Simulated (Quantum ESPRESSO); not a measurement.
**Run report: Mo, projected density-of-states run (part 2 of 2)**

The same run, continued: Mo (Im-3m, 1 atom in the cell); Kohn-Sham DFT of a periodic cell, N12, PseudoDojo 0.4.1 SR PBE standard (Quantum ESPRESSO 7.5); cutoff 1088.45 eV, 10×10×10 k-mesh, fermi-dirac of 0.05 eV, non-collinear spins. The structure derives from a Materials Project entry.

Geometry of the input (Å; fractional positions):
```
-1.5838  1.5838  1.5838
1.5838  -1.5838  1.5838
1.5838  1.5838  -1.5838
Mo 0.0000  0.0000  0.0000
```

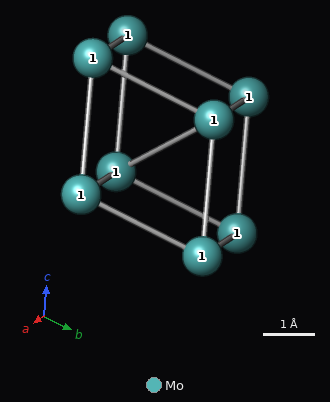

*The input geometry (ball-and-stick view of the cell of the calculation, seen slightly off an axis; atoms are numbered from 1 in the order of the input).*

What the program printed, continued:
```
     total magnetization       =    -0.00    -0.00    -0.00 Bohr mag/cell
     absolute magnetization    =     0.00 Bohr mag/cell

     iteration # 15     ecut=    80.00 Ry     beta= 0.30
     Davidson diagonalization with overlap
     ethr =  6.51E-12,  avg # of iterations =  3.0

     total energy              =    -140.84882548 Ry
     estimated scf accuracy    <          6.1E-10 Ry

     total magnetization       =    -0.00     0.00    -0.00 Bohr mag/cell
     absolute magnetization    =     0.00 Bohr mag/cell

     iteration # 16     ecut=    80.00 Ry     beta= 0.30
     Davidson diagonalization with overlap
     ethr =  4.38E-12,  avg # of iterations =  3.0

 ==============================================================================
     atom number    1 relative position :    0.0000   0.0000   0.0000
     charge :    11.779719  (integrated on a sphere of radius 0.412)
     magnetization :          0.000004   -0.000000   -0.000000
     magnetization/charge:    0.000000   -0.000000   -0.000000
     polar coord.: r, theta, phi [deg] :     0.000004   90.000000   -0.000000

 ==============================================================================

     End of self-consistent calculation

     Number of k-points >= 100: set verbosity='high' to print the bands.

     the Fermi energy is    21.1003 ev

!    total energy              =    -140.84882549 Ry
     estimated scf accuracy    <          1.6E-10 Ry
     smearing contrib. (-TS)   =      -0.00063763 Ry
     internal energy E=F+TS    =    -140.84818786 Ry

     The total energy is F=E-TS. E is the sum of the following terms:
     one-electron contribution =     -18.85220415 Ry
     hartree contribution      =      18.09436520 Ry
     xc contribution           =     -20.92929780 Ry
     ewald contribution        =    -119.16105111 Ry

     total magnetization       =    -0.00     0.00     0.00 Bohr mag/cell
     absolute magnetization    =     0.00 Bohr mag/cell

     convergence has been achieved in  16 iterations

     Forces acting on atoms (cartesian axes, Ry/au):

     atom    1 type  1   force =     0.00000000    0.00000000    0.00000000

     Total force =     0.000000     Total SCF correction =     0.000000

     Computing stress (Cartesian axis) and pressure

          total   stress  (Ry/bohr**3)                   (kbar)     P=      -36.15
  -0.00024577  -0.00000000   0.00000000          -36.15       -0.00        0.00
  -0.00000000  -0.00024577  -0.00000000           -0.00      -36.15       -0.00
   0.00000000   0.00000000  -0.00024577            0.00        0.00      -36.15

=------------------------------------------------------------------------------=
   JOB DONE.
=------------------------------------------------------------------------------=
```

File nscf.out:
```
This program is part of the open-source Quantum ESPRESSO suite
     for quantum simulation of materials; please cite
         "P. Giannozzi et al., J. Phys.:Condens. Matter 21 395502 (2009);
         "P. Giannozzi et al., J. Phys.:Condens. Matter 29 465901 (2017);
         "P. Giannozzi et al., J. Chem. Phys. 152 154105 (2020);
          URL
     in publications or presentations arising from this work. More details at

     IMPORTANT: XC functional enforced from input :
     Exchange-correlation= XC-000I-000I-082L-080L-000I-000I
                           (   0   0  82  80   0   0   0)
     Any further DFT definition will be discarded
     Please, verify this is what you really want

     Atomic positions and unit cell read from directory:
     ./tmp/pwscf.save/

     Fixed quantization axis for GGA:     1.000000    0.000000    0.000000
     Message from routine setup:
     using ibrav=0 with symmetry is DISCOURAGED, use correct ibrav instead
     [opt_tetra]  Optimized tetrahedron method is used.

     G-vector sticks info
     --------------------
     sticks:   dense  smooth     PW     G-vecs:    dense   smooth      PW
     Sum         645     645    205                10425    10425    1865

     Using Slab Decomposition

     bravais-lattice index     =            0
     lattice parameter (alat)  =       5.1840  a.u.
     unit-cell volume          =     107.2420 (a.u.)^3
     number of atoms/cell      =            1
     number of atomic types    =            1
     number of electrons       =        14.00
     number of Kohn-Sham states=           32
     kinetic-energy cutoff     =      80.0000  Ry
     charge density cutoff     =     320.0000  Ry
     Exchange-correlation= XC-000I-000I-082L-080L-000I-000I
                           (   0   0  82  80   0   0   0)
     Noncollinear calculation without spin-orbit

     celldm(1)=   5.183968  celldm(2)=   0.000000  celldm(3)=   0.000000
     celldm(4)=   0.000000  celldm(5)=   0.000000  celldm(6)=   0.000000

     crystal axes: (cart. coord. in units of alat)
               a(1) = (  -0.577350   0.577350   0.577350 )
               a(2) = (   0.577350  -0.577350   0.577350 )
               a(3) = (   0.577350   0.577350  -0.577350 )

     reciprocal axes: (cart. coord. in units 2 pi/alat)
               b(1) = ( -0.000000  0.866025  0.866025 )
               b(2) = (  0.866025 -0.000000  0.866025 )
               b(3) = (  0.866025  0.866025  0.000000 )

     PseudoPot. # 1 for Mo read from file:
     Mo.upf
     Pseudo is Norm-conserving + core correction, Zval = 14.0
     Generated using ONCVPSP code by D. R. Hamann
     Using radial grid of 1640 points,  6 beta functions with:
                l(1) =   0
                l(2) =   0
                l(3) =   1
                l(4) =   1
                l(5) =   2
                l(6) =   2

     atomic species   valence    mass     pseudopotential
     Mo               14.00    95.95000     Mo( 1.00)

     16 Sym. Ops., with inversion, found

   Cartesian axes

     site n.     atom                  positions (alat units)
         1        Mo     tau(   1) = (   0.0000000   0.0000000   0.0000000  )

     number of k points=   288 (tetrahedron method)

     Number of k-points >= 100: set verbosity='high' to print them.

     Dense  grid:    10425 G-vectors     FFT dimensions: (  30,  30,  30)

     WARNING: libxc functional with ID   82 depends
      on external parameters: check the user_guide of
      QE if you need to modify them or to check their
      default values.

     WARNING: libxc functional with ID   80 depends
      on external parameters: check the user_guide of
      QE if you need to modify them or to check their
      default values.
     Generating pointlists ...
     new r_m :   0.4125 (alat units)  2.1384 (a.u.) for type    1

     The potential is recalculated from file :
     ./tmp/pwscf.save/charge-density

     Starting wfcs are   20 randomized atomic wfcs +   12 random wfcs

     Band Structure Calculation
     Davidson diagonalization with overlap

     ethr =  7.14E-11,  avg # of iterations = 27.9

     End of band structure calculation

     Number of k-points >= 100: set verbosity='high' to print the bands.

     the Fermi energy is    21.0191 ev
     (compare with:    21.1003 eV, computed in scf)

=------------------------------------------------------------------------------=
   JOB DONE.
=------------------------------------------------------------------------------=
```

File projwfc.out:
```
This program is part of the open-source Quantum ESPRESSO suite
     for quantum simulation of materials; please cite
         "P. Giannozzi et al., J. Phys.:Condens. Matter 21 395502 (2009);
         "P. Giannozzi et al., J. Phys.:Condens. Matter 29 465901 (2017);
         "P. Giannozzi et al., J. Chem. Phys. 152 154105 (2020);
          URL
     in publications or presentations arising from this work. More details at

     ./tmp/pwscf.save/

     WARNING: libxc functional with ID   82 depends
      on external parameters: check the user_guide of
      QE if you need to modify them or to check their
      default values.

     WARNING: libxc functional with ID   80 depends
      on external parameters: check the user_guide of
      QE if you need to modify them or to check their
      default values.

     IMPORTANT: XC functional enforced from input :
     Exchange-correlation= XC-000I-000I-082L-080L-000I-000I
                           (   0   0  82  80   0   0   0)
     Any further DFT definition will be discarded
     Please, verify this is what you really want

     G-vector sticks info
     --------------------
     sticks:   dense  smooth     PW     G-vecs:    dense   smooth      PW
     Sum         645     645    205                10425    10425    1865

     Using Slab Decomposition

     Optimized tetrahedron method (read from file)
     [opt_tetra]  Optimized tetrahedron method is used.

     Calling projwave ....

  Problem Sizes
  natomwfc =           20
  nbnd     =           32
  nkstot   =          288
  npwx     =         1316
  nkb      =           18

     Atomic states used for projection
     (read from pseudopotential files):

     state #   1: atom   1 (Mo ), wfc  1 (l=0 m= 1 s_z= 0.5)
     state #   2: atom   1 (Mo ), wfc  1 (l=0 m= 1 s_z=-0.5)
     state #   3: atom   1 (Mo ), wfc  2 (l=1 m= 1 s_z= 0.5)
     state #   4: atom   1 (Mo ), wfc  2 (l=1 m= 2 s_z= 0.5)
     state #   5: atom   1 (Mo ), wfc  2 (l=1 m= 3 s_z= 0.5)
     state #   6: atom   1 (Mo ), wfc  2 (l=1 m= 1 s_z=-0.5)
     state #   7: atom   1 (Mo ), wfc  2 (l=1 m= 2 s_z=-0.5)
     state #   8: atom   1 (Mo ), wfc  2 (l=1 m= 3 s_z=-0.5)
     state #   9: atom   1 (Mo ), wfc  3 (l=2 m= 1 s_z= 0.5)
     state #  10: atom   1 (Mo ), wfc  3 (l=2 m= 2 s_z= 0.5)
     state #  11: atom   1 (Mo ), wfc  3 (l=2 m= 3 s_z= 0.5)
     state #  12: atom   1 (Mo ), wfc  3 (l=2 m= 4 s_z= 0.5)
     state #  13: atom   1 (Mo ), wfc  3 (l=2 m= 5 s_z= 0.5)
     state #  14: atom   1 (Mo ), wfc  3 (l=2 m= 1 s_z=-0.5)
     state #  15: atom   1 (Mo ), wfc  3 (l=2 m= 2 s_z=-0.5)
     state #  16: atom   1 (Mo ), wfc  3 (l=2 m= 3 s_z=-0.5)
     state #  17: atom   1 (Mo ), wfc  3 (l=2 m= 4 s_z=-0.5)
     state #  18: atom   1 (Mo ), wfc  3 (l=2 m= 5 s_z=-0.5)
     state #  19: atom   1 (Mo ), wfc  4 (l=0 m= 1 s_z= 0.5)
     state #  20: atom   1 (Mo ), wfc  4 (l=0 m= 1 s_z=-0.5)

[... projections at each k point ...]
Lowdin Charges:

     Atom #   1: total charge =  13.9219, s =  2.7077, p =  5.9876, d =  5.2266,
                 spin up      =   6.9609, s =  1.3539,
                 spin up      =   6.9609, p =  2.9938,
                 spin up      =   6.9609, d =  2.6133,
                 spin down    =   6.9609, s =  1.3539,
                 spin down    =   6.9609, p =  2.9938,
                 spin down    =   6.9609, d =  2.6133,
                 polarization =   0.0000, s =  0.0000, p =  0.0000, d =  0.0000,
     Spilling Parameter:   0.0056

=------------------------------------------------------------------------------=
   JOB DONE.
=------------------------------------------------------------------------------=
```

Summary:

```json
{"quantity": "outcome", "value": "converged"}
{"quantity": "space group (tolerance 0.01 Å)", "value": "Im-3m (229)"}
{"quantity": "electrons treated", "value": "14"}
{"quantity": "free energy", "value": "−1916.3459 eV"}
{"quantity": "Fermi energy", "value": "21.100 eV"}
{"quantity": "gap on the k-point mesh", "value": "none (metallic)"}
{"quantity": "net moment of the cell", "value": "0.00 μB"}
{"quantity": "integrated absolute moment", "value": "0.00 μB"}
{"quantity": "pressure", "value": "−3.62 GPa"}
{"quantity": "largest force (length of the vector)", "value": "under 0.001 eV/Å"}
{"quantity": "hardware", "value": "1 thread of Arm Neoverse V2, 24 GiB of memory available, shared host"}
{"quantity": "wall time", "value": "5.8 min"}
{"quantity": "peak memory", "value": "0.4 GiB"}
```

The record of the run, not the program, notes: potentials made for another functional. Points of doubt noted for this run: potentials made for another functional.
